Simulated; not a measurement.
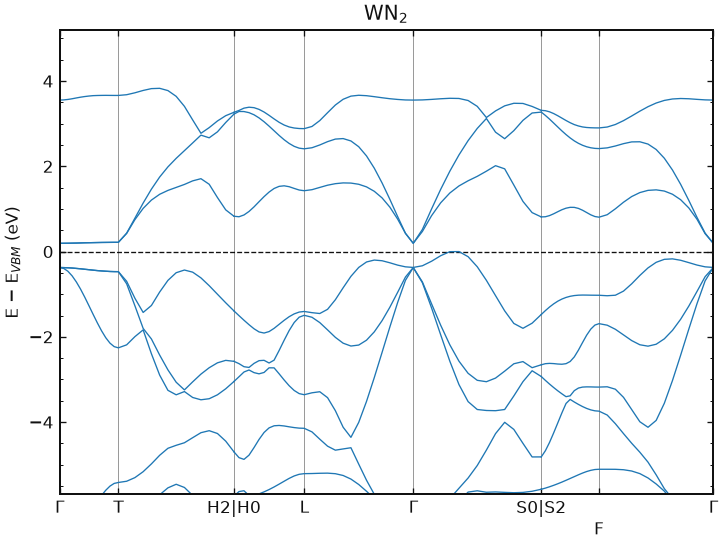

Band structure. Energies are counted from the top of the valence band.

Question: What lattice type does the k path imply?

Answer: A rhombohedral lattice: the path Γ–T–H2|H0–L–Γ–S0|S2–F–Γ runs through the special points of its Brillouin zone.

System: WN$_{2}$, space group R-3m (No. 166), 3 atoms in the cell.

```yaml
crystal:
  lattice:
    - [1.50296, 0.86773, 4.74264]
    - [-1.50296, 0.86773, 4.74264]
    - [0.00000, -1.73546, 4.74264]
  atoms:
    - { symbol: W, position: [0.00000, 0.00000, 0.00000] }
    - { symbol: N, position: [0.26020, 0.26020, 0.26020] }
    - { symbol: N, position: [0.73980, 0.73980, 0.73980] }
```

Method: DFT r2SCAN, scalar-relativistic, plane waves, PAW, no spin polarisation, 12×12×12 k mesh, 500 eV cutoff.

Question: Metal, semiconductor or insulator, and what is the gap?

Answer: The bands leave a gap. The gap along this path is 0.19 eV and indirect, from the valence-band top between Γ and S0 to the conduction-band bottom at Γ; the smallest direct gap is 0.57 eV, at Γ.

Question: How much do the top valence band and the lowest conduction band disperse along the path?

Answer: The top valence band spans 1.9 eV and the lowest conduction band 1.8 eV.

The atoms aren't at rest in this cell (largest force 0.4 eV/Å), so the relaxed material can differ. Spin-orbit coupling is left out, which matters for W.

The r2SCAN single point behind this (3 atoms in its input) took 2.9 min on one thread of Intel Xeon at 2.5 GHz (Skylake/Cascade Lake), with a peak memory of 0.63 GiB. Command: `dft run input.yaml --threads 1 --pin off --max-ram 2560MiB --backend cpu --events-out ev --progress --plain --runs-dir out`. The host was shared, so the time is rough. The program was a development build.
